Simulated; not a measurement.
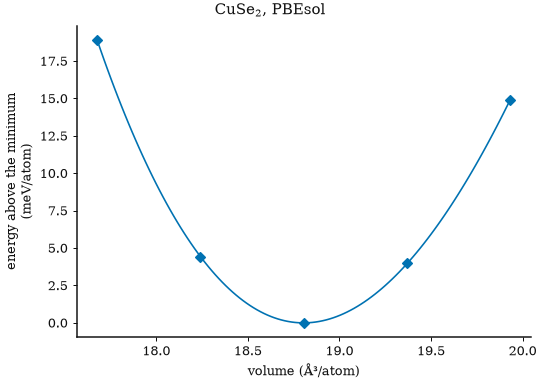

Figure. Energy above the minimum against volume for CuSe₂, space group Pnnm (No. 58).

A third-order Birch–Murnaghan fit gives V0 = 18.80 Å³/atom, B0 = 79.3 GPa and B′ = 5.0. The energy above the minimum is 18.9 meV/atom at volume 17.677 Å³/atom and 14.9 meV/atom at 19.933 Å³/atom; the lowest computed point is at volume 18.805 Å³/atom (0.0 meV/atom), and no other minimum shows among the points. The solid is metallic at every point.

Computed with an electronic-structure code: third-order Birch-Murnaghan fit to density functional energies at scaled volumes of the given relaxed cell, shape and atoms relaxed at each volume (as far as symmetry leaves them free); energies count from the fitted minimum; plane waves with PAW datasets, Γ-centred k mesh. Level: PBEsol, no spin polarisation.

```
       setting     value
   wave cutoff    420 eV
        k mesh    8×6×10
   occupations  Gaussian
smearing width    0.1 eV
```

Cell as given: a = 4.977 Å, b = 6.097 Å, c = 3.719 Å, α = 90.00°, β = 90.00°, γ = 90.00°; 6 atoms.

Wall-clock times with 6 atoms in the input, where recorded: PBEsol fixed-volume relaxation (4 runs), 2.8 to 3.5 min each; PBEsol cell relaxation, 4.8 min. They ran on one thread of Arm Neoverse V2. The times give a sense of scale, and aren't a controlled comparison. The hosts were shared, so the times are rough. The program was a development build.
